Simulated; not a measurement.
SrCd₂Sb₂

Input file:

```
crystal:
  lattice:
    - [4.7479758595, 0.0, 0.0]
    - [-2.3739879298, 4.1118677109, 0.0]
    - [0.0, 0.0, 7.8119661406]
  atoms:
    - { symbol: Sr, position: [0.0, 0.0, 0.0] }
    - { symbol: Cd, position: [0.3333333333, 0.6666666667, 0.6317814952] }
    - { symbol: Cd, position: [0.6666666667, 0.3333333333, 0.3682185048] }
    - { symbol: Sb, position: [0.3333333333, 0.6666666667, 0.2493944469] }
    - { symbol: Sb, position: [0.6666666667, 0.3333333333, 0.7506055531] }
basis:
  ecutwfc: 420
kpoints:
  mp_grid: { grid: [12, 12, 6] }
hamiltonian:
  xc: pbesol
scf:
  occupations: { method: gaussian, width: 0.1 }
output:
  forces: true
  stress: true
  eigenvalues: true
  write_density: true
  write_potential: true
  elf: true
  volumetric_format: npy
relax:
  adjacent_minimum: "off"
  f_tol: 0.008
  max_steps: 40
```

Run with:

```sh
dft run input.yaml --threads 1 --pin off --max-ram 2560MiB --backend cpu --events-out ev --progress --plain --runs-dir out
```

Below, planes, directions and counts refer to the conventional cell (a = 4.75 Å, b = 4.75 Å, c = 7.81 Å, α = 90.00°, β = 90.00°, γ = 120.00°).

Space group P-3m1; changed on purpose from its base cell (equal strain along all axes, cell held, atoms relaxed: +1.0 %).

Level of theory: DFT PBEsol, scalar-relativistic, plane waves, PAW.

What will maps of the valence pseudo-density and electron localisation function show?

Answer. Cd–Sb (2.89 Å): ρ at the midpoint is about 0.29 e/Å³; the ELF is about 0.45 at the midpoint; no localised pair shows between them.
Sr–Sb (3.37 Å): ρ is about 0.13 e/Å³ halfway; the ELF peaks at about 0.65 in the valence shell of Sb, 1.4 Å from its nucleus, and drops to about 0.10 between the two atoms.
Cd–Sb (2.97 Å): ρ at the midpoint is about 0.25 e/Å³; the ELF is about 0.40 at the midpoint (no shared electron pair shows on this line).

Metal or insulator at this level of theory?

Answer. It has no gap at the Fermi level in this calculation.

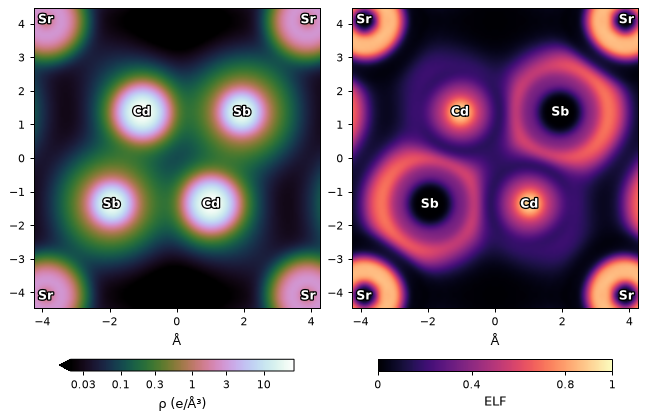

Computed valence pseudo-density and electron localisation function on the (110) plane of the conventional cell, in this order. 

In a PAW calculation such maps are meaningful between the atoms, not at the nuclei.

The PBEsol relaxation behind this (5 atoms in its input) took 2.9 min of wall time on one thread of Arm Neoverse V1, with a peak memory of 0.74 GiB. The host was shared, so the time is rough. The program was a development build.
